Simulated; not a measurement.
# Two runs on CoSi2

System: CoSi2 (slab, 12 atoms in the cell).
Method of the first run: DFT, PBEsol, dispersion d4, plane waves, PAW, no spin polarisation.

The structure derives from an entry of the Crystallography Open Database. The input holds or restrains some coordinates. Text and figures count atoms from 1; the logs count them from 0 in places.

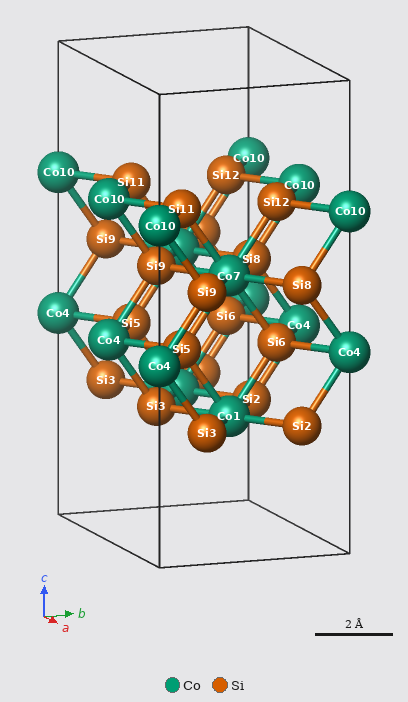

Figure 1. The starting structure (ball-and-stick view of the 2 × 1 repeat of the cell, with the vacuum cut short, seen slightly off an axis; atoms are numbered from 1 in the order of the input). An atom can appear more than once, as a periodic image.

### The input, the first run
```yaml
crystal:
  lattice:
    - [3.7565103795, 0.0, 0.0]
    - [0.0, 5.3125079259, 0.0]
    - [0.0, 0.0, 22.6347655692]
  atoms:
    - { symbol: Co, position: [0.5, 0.5, 0.3755285193] }
    - { symbol: Si, position: [0.0, 0.75, 0.3755285193] }
    - { symbol: Si, position: [0.0, 0.25, 0.3755285193] }
    - { symbol: Co, position: [0.0, 0.0, 0.4585095064] }
    - { symbol: Si, position: [0.5, 0.25, 0.4585095064] }
    - { symbol: Si, position: [0.5, 0.75, 0.4585095064] }
    - { symbol: Co, position: [0.5, 0.5, 0.5414904936] }
    - { symbol: Si, position: [0.0, 0.75, 0.5414904936] }
    - { symbol: Si, position: [0.0, 0.25, 0.5414904936] }
    - { symbol: Co, position: [0.0, 0.0, 0.6244714807] }
    - { symbol: Si, position: [0.5, 0.25, 0.6244714807] }
    - { symbol: Si, position: [0.5, 0.75, 0.6244714807] }
basis:
  ecutwfc: 420
kpoints:
  mp_grid: { grid: [10, 8, 1] }
hamiltonian:
  xc: pbesol
  dispersion: d4
scf:
  occupations: { method: gaussian, width: 0.1 }
  mixing: { algorithm: anderson, beta: 0.7, ndim: 8 }
output:
  forces: true
  eigenvalues: true
relax:
  adjacent_minimum: "off"
  f_tol: 0.03
  max_steps: 70
  constraints: [{ sites: [0, 1, 2, 3, 4, 5] }]
efield:
  axis: 3
  dipole_correction: true
  ramp_width: 0.04
```

Command:
```bash
dft run input.yaml --threads 2 --pin off --max-ram 5120MiB --backend cpu --events-out ev --progress --plain --runs-dir out
```

Hardware: 2 threads of Intel Xeon @ 2.50GHz (Skylake/Cascade Lake), 32 GiB of memory available, shared host.

### Output, shortened to warnings, some set-up lines, iterations and results (the first run)
```
Basis set: ecut = 420 eV, 8835 PW (Γ), exchange–correlation on 54×72×320 points (8 copies of the dense FFT grid, shifted against one another)
Symmetry: 4 space group operations
k-points: 30 of 80
Initial density: superposition of atomic densities (neutral atoms: chi_scale 0, normalization atom), corrected by the library's trained network
[...]
SCF iter   1: F=—  HF=-25348.155393 eV  |F-HF|=—  |Δ(HF+E_count)|=         —  Δρ=1.28e-2  dr2=7.72e-1  ethr=1.77e-3  p=-0.000 e·Å  D=-1.43e-14 V/Å  ΔV_dip=0.00 eV  …
SCF iter   2: F=—  HF=-25348.098745 eV  |F-HF|=—  |Δ(HF+E_count)|=   5.66e-2  Δρ=7.01e-3  dr2=1.51e-1  ethr=7.72e-4  p=-0.000 e·Å  D=-3.44e-7 V/Å  ΔV_dip=0.00 eV  …
SCF iter   3: F=—  HF=-25348.098926 eV  |F-HF|=—  |Δ(HF+E_count)|=   1.81e-4  Δρ=4.30e-3  dr2=6.57e-2  ethr=1.51e-4  p=0.000 e·Å  D=9.96e-6 V/Å  ΔV_dip=-0.00 eV  …
SCF iter   4: F=—  HF=-25348.095704 eV  |F-HF|=—  |Δ(HF+E_count)|=   3.22e-3  Δρ=1.25e-3  dr2=5.56e-3  ethr=6.57e-5  p=0.000 e·Å  D=4.21e-7 V/Å  ΔV_dip=-0.00 eV  …
SCF iter   5: F=—  HF=-25348.095753 eV  |F-HF|=—  |Δ(HF+E_count)|=   4.86e-5  Δρ=2.70e-4  dr2=1.53e-4  ethr=5.56e-6  p=0.000 e·Å  D=2.40e-6 V/Å  ΔV_dip=-0.00 eV  …
[... 30 lines ...]
SCF iter   1: F=—  HF=-25348.132230 eV  |F-HF|=—  |Δ(HF+E_count)|=         —  Δρ=1.69e-5  dr2=9.16e-7  ethr=9.12e-10  p=0.004 e·Å  D=1.58e-3 V/Å  ΔV_dip=-0.04 eV  …
SCF iter   2: F=—  HF=-25348.132240 eV  |F-HF|=—  |Δ(HF+E_count)|=   9.94e-6  Δρ=1.75e-5  dr2=8.87e-7  ethr=9.12e-10  p=0.004 e·Å  D=1.58e-3 V/Å  ΔV_dip=-0.04 eV  …
SCF iter   3: F=-25348.132241 eV  HF=-25348.132240 eV  |F-HF|=3.59e-7  |Δ(HF+E_count)|=   1.64e-7  Δρ=3.44e-6  dr2=4.78e-8  ethr=1.00e-10  p=0.004 e·Å  D=1.59e-3 V/Å  …
SCF 5 converged in 3 iterations: F = -25348.132241 eV  dr2 = 4.78e-8
relax step   5: F+E_penalty+E_count = -25348.13224080 eV  Δ(F+E_penalty+E_count) = -6.474e-7 eV  max|allowed force component| = 5.915e-3 eV/Å  Δτ_max = 0.0000 Å  (3 SCF …
SCF converged after 3 iterations
Stability not checked: this state was not tested for a lower state beside it, because the mixer in use, unlike msr1, does not test its closes by its own steps (another_mixer; see scf.mixing.algorithm and scf.lower_state_search)
Free energy (F): -25348.132241 eV
Harris-Foulkes:  -25348.132240 eV  (|F-HF|=3.59e-7)
Internal energy: -25348.097484 eV  (E = F + TS)
E sigma→0 (E₀):  -25348.114862 eV
Entropy (-TS):   -0.034757 eV (-2.896 meV/atom)
Fermi energy:    1.073026 eV
Dipole field:    D = 0.001637 V/Å  (p = 0.004087 e·Å, saw-weighted, corrected)
Work function:   Φ+ = 4.9941 eV   Φ− = 5.0311 eV
Levels:          The Fermi level and band energies are counted from a zero that moves with the ramp; work functions are not
--- Per-component energies (eV) ---
  E_band       = -2296.199053
  E_kinetic    = 2179.394323
  E_local      = -94570.015885  (includes V_loc(G=0)·N_el)
  E_nonlocal   = 2023.564325
  E_hartree    = 45632.987469
  E_xc         = -1080.828746
  E_vxc        = -1209.253737  (∫ρ·V_xc dr)
  E_paw        = -9929.020853  (= ΣΔE_a)
  E_vpaw       = -1985.843970  (= ΣTr[D̂ρ^β])
  E_aug_tail   = 0.000303  (compensation charges beyond the density's cutoff)
  E_efield     = 0.000003  (sawtooth field / dipole correction)
  E_vefield    = 0.002021  (∫n·V_field dr)
  E_ewald      = 30397.052412
  E_disp       = -2.236997  (pairwise vdW)
  E_core_change = 1.006162  (= ΣΔE_core)
  E_smearing   = -0.034757  (= −TS)
  E_closure    = -0.000000  (closes the sum)
  Σ components = -25348.132241   (vs F -25348.132241, Δ=0.00e0)
--- Forces (eV/Å), atoms counted from 1 ---
  atom   1  Co     0.00000000     0.00000000    -0.00017267
  atom   2  Si     0.00000000    -0.01874343     0.37119913
  atom   3  Si     0.00000000     0.01874343     0.37119913
  atom   4  Co     0.00000000     0.00000000     0.16135601
  atom   5  Si     0.00000000     0.01291768    -0.44521746
  atom   6  Si     0.00000000    -0.01291768    -0.44521746
  atom   7  Co     0.00000000     0.00000000     0.00525233
  atom   8  Si     0.00000000    -0.00189925    -0.00488012
  atom   9  Si     0.00000000     0.00189925    -0.00488012
  atom  10  Co     0.00000000     0.00000000    -0.00591513
  atom  11  Si     0.00000000     0.00320031    -0.00134053
  atom  12  Si     0.00000000    -0.00320031    -0.00134053
  max |Σ_I F_I| component: 4.26e-5 eV/Å
--- Relaxed structure (5 steps of the walk, 5 accepted, 0 SCFs on fresh bases) ---
  F+E_penalty+E_count = -25348.13224080 eV   max|allowed force component| = 5.915e-3 eV/Å
  atoms:
    - { symbol: Co, position: [0.5, 0.5, 0.37552851930000003] }
    - { symbol: Si, position: [0.0, 0.7500000000000001, 0.37552851930000003] }
[...]
```

The input of the second run differs as follows (lines with − go, lines with + come):
```diff
-  mp_grid: { grid: [10, 8, 1] }
+  mp_grid: { grid: [8, 6, 1] }
-  dispersion: d4
-  mixing: { algorithm: anderson, beta: 0.7, ndim: 8 }
+  write_density: true
+  write_potential: true
+  elf: true
+  volumetric_format: npy
```

Predict how the results change.

The total energies belong to different models, so their difference says nothing on which is more stable or more accurate. The largest force goes from 0.445 to 0.388 eV/Å. The SCF takes 24 iterations over all geometry steps against 30. The irreducible k-points go from 30 to 20. On the same kind of shared host the second run took about 0.64 times as long.

### Output, shortened to warnings, some set-up lines, iterations and results (the second run)
```
WARN: The input density's exchange-correlation potential varies sharply where the density is thin. Do not read a vacuum level from v_tot or v_xc, or from such a field of the output density. On a cell that repeats whose density bears no net charge and no dipole along the vacuum's axis use v_es (v_loc + v_h of the components); under efield.dipole_correction with no amplitude use v_es + v_field, …
Basis set: ecut = 420 eV, 8835 PW (Γ), exchange–correlation on 54×72×320 points (8 copies of the dense FFT grid, shifted against one another)
Symmetry: 4 space group operations
k-points: 20 of 48
Initial density: superposition of atomic densities (neutral atoms: chi_scale 0, normalization atom), corrected by the library's trained network
[...]
SCF iter   1: F=—  HF=-25345.937133 eV  |F-HF|=—  |Δ(HF+E_count)|=         —  Δρ=1.30e-2  dr2=8.26e-1  ethr=1.77e-3  p=-0.000 e·Å  D=-1.43e-14 V/Å  ΔV_dip=0.00 eV  …
SCF iter   2: F=—  HF=-25345.917880 eV  |F-HF|=—  |Δ(HF+E_count)|=   1.93e-2  Δρ=1.39e-2  dr2=5.32e-1  ethr=8.26e-4  p=0.000 e·Å  D=2.03e-6 V/Å  ΔV_dip=-0.00 eV  …
SCF iter   3: F=—  HF=-25345.868064 eV  |F-HF|=—  |Δ(HF+E_count)|=   4.98e-2  Δρ=1.53e-3  dr2=1.26e-2  ethr=5.32e-4  p=0.000 e·Å  D=6.99e-6 V/Å  ΔV_dip=-0.00 eV  …
SCF iter   4: F=—  HF=-25345.873266 eV  |F-HF|=—  |Δ(HF+E_count)|=   5.20e-3  Δρ=7.78e-4  dr2=2.95e-3  ethr=1.26e-5  p=0.000 e·Å  D=2.39e-6 V/Å  ΔV_dip=-0.00 eV  …
SCF iter   5: F=—  HF=-25345.874358 eV  |F-HF|=—  |Δ(HF+E_count)|=   1.09e-3  Δρ=3.30e-4  dr2=2.95e-4  ethr=2.95e-6  p=0.000 e·Å  D=3.41e-6 V/Å  ΔV_dip=-0.00 eV  …
[... 22 lines ...]
SCF iter   4: F=—  HF=-25345.900831 eV  |F-HF|=—  |Δ(HF+E_count)|=   2.04e-4  Δρ=3.18e-5  dr2=4.32e-6  ethr=1.28e-8  p=0.002 e·Å  D=8.97e-4 V/Å  ΔV_dip=-0.02 eV  …
SCF iter   5: F=—  HF=-25345.900832 eV  |F-HF|=—  |Δ(HF+E_count)|=   3.62e-7  Δρ=1.88e-5  dr2=1.49e-6  ethr=4.32e-9  p=0.002 e·Å  D=9.00e-4 V/Å  ΔV_dip=-0.02 eV  …
SCF iter   6: F=-25345.900832 eV  HF=-25345.900832 eV  |F-HF|=4.25e-7  |Δ(HF+E_count)|=   5.34e-7  Δρ=3.18e-6  dr2=4.94e-8  ethr=1.00e-10  p=0.002 e·Å  D=9.02e-4 V/Å  …
SCF 4 converged in 6 iterations: F = -25345.900832 eV  dr2 = 4.94e-8
relax step   4: F+E_penalty+E_count = -25345.90083247 eV  Δ(F+E_penalty+E_count) = -1.143e-4 eV  max|allowed force component| = 6.857e-3 eV/Å  Δτ_max = 0.0036 Å  (6 SCF …
WARN: The input density's exchange-correlation potential varies sharply where the density is thin. Do not read a vacuum level from v_tot or v_xc, or from such a field of the output density. On a cell that repeats whose density bears no net charge and no dipole along the vacuum's axis use v_es …
SCF converged after 6 iterations
Free energy (F): -25345.900832 eV
Harris-Foulkes:  -25345.900832 eV  (|F-HF|=4.25e-7)
Internal energy: -25345.863386 eV  (E = F + TS)
E sigma→0 (E₀):  -25345.882109 eV
Entropy (-TS):   -0.037446 eV (-3.121 meV/atom)
Fermi energy:    1.069658 eV
Dipole field:    D = 0.000851 V/Å  (p = 0.002125 e·Å, saw-weighted, corrected)
Work function:   Φ+ = 5.0071 eV   Φ− = 5.0264 eV
[...]
```

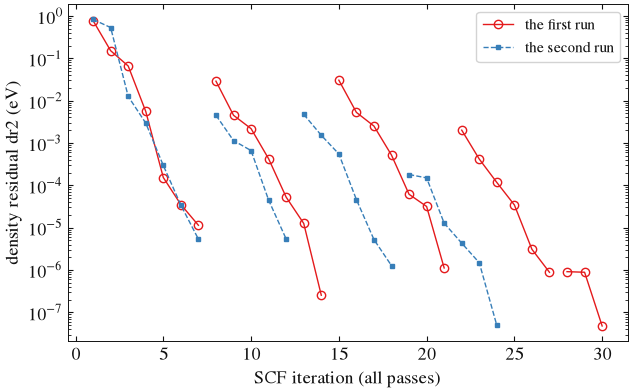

Figure 2. Convergence of the two runs: density residual dr2 against the SCF iteration. A break in a curve parts two SCF passes. The first run takes 30 iterations in all, and the second run takes 24.

### The two runs side by side

```csv
quantity,the first run,the second run
outcome,converged,converged
free energy per atom (eV),−2112.3444,−2112.1584
"energy per atom, smearing taken to zero (eV)",−2112.3429,−2112.1568
gap on the mesh (eV),0.00,0.00
largest force (eV/Å),0.445,0.388
SCF iterations,30,24
irreducible k-points,30,20
work function (eV),–,5.01
wall time (shared host),3.1 min,2 min
```

For both runs: The run has no spin polarisation, so a magnetic state may lie lower. For the second run: Warnings: the exchange-correlation potential is rough where the density is thin.
